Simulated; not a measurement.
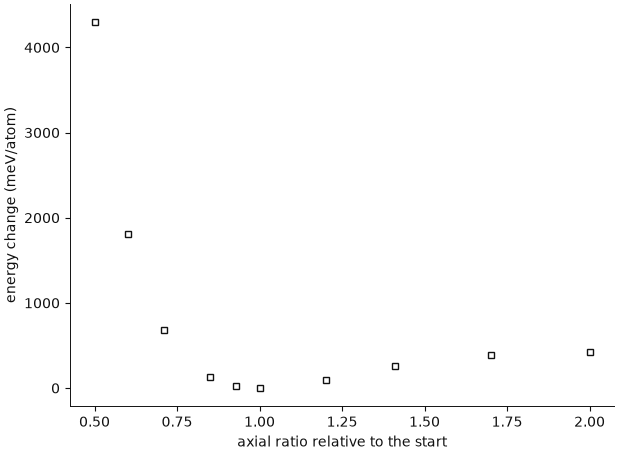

The picture above shows the energy change against relative axial ratio for SrTl, space group Pm-3m (No. 221).

Structure:
```xyz
2
Lattice="4.0320 0.0000 0.0000 0.0000 4.0320 0.0000 0.0000 0.0000 4.0320" Properties=species:S:1:pos:R:3 pbc="T T T"
Sr    0.0000    0.0000    0.0000
Tl    2.0160    2.0160    2.0160
```

Calculation: deformation of a crystal at fixed volume, lengths along the axis scaled against those across it, fractional coordinates fixed, by plane-wave density functional theory with PAW datasets, free energies less that of the undisturbed cell, pressure positive in compression; scalar-relativistic. Level: r2SCAN, no spin polarisation.

- wave cutoff: 500 eV
- k mesh: 14×14×14
- occupations: Gaussian
- smearing width: 0.15 eV
- k shift: (0, 0, 0) (mesh steps)
- start: as given
- path: trigonal
- axis direction: (0.5774, 0.5774, 0.5774) (Cartesian unit vector)

From this curve and the settings, what does the calculation give for the pressure at the same points?

The pressure goes from 42.4 GPa at relative axial ratio 0.50 to 6.7 GPa at 2.00, not monotonically, with a low of 0.8 GPa at 1.00.

| axial ratio relative to the start | pressure (GPa) |
| --- | --- |
| 0.50 | 42.4 |
| 0.60 | 17.8 |
| 0.71 | 7.6 |
| 0.85 | 2.3 |
| 0.93 | 1.1 |
| 1.00 | 0.8 |
| 1.20 | 2.2 |
| 1.41 | 4.4 |
| 1.70 | 6.1 |
| 2.00 | 6.7 |

Note: reference crystal is not relaxed.

Time and hardware: 10 of the runs behind this (r2SCAN single point; inputs of 2 atoms) took 18 to 51 s of wall time each (median 41 s), on one thread of Arm Neoverse N1 or Arm Neoverse V1. Launch command: `dft run input.yaml --threads 1 --pin off --max-ram 2560MiB --backend cpu --events-out ev --progress --plain --runs-dir out`. The hosts were shared, so the times are rough. The program was a development build.
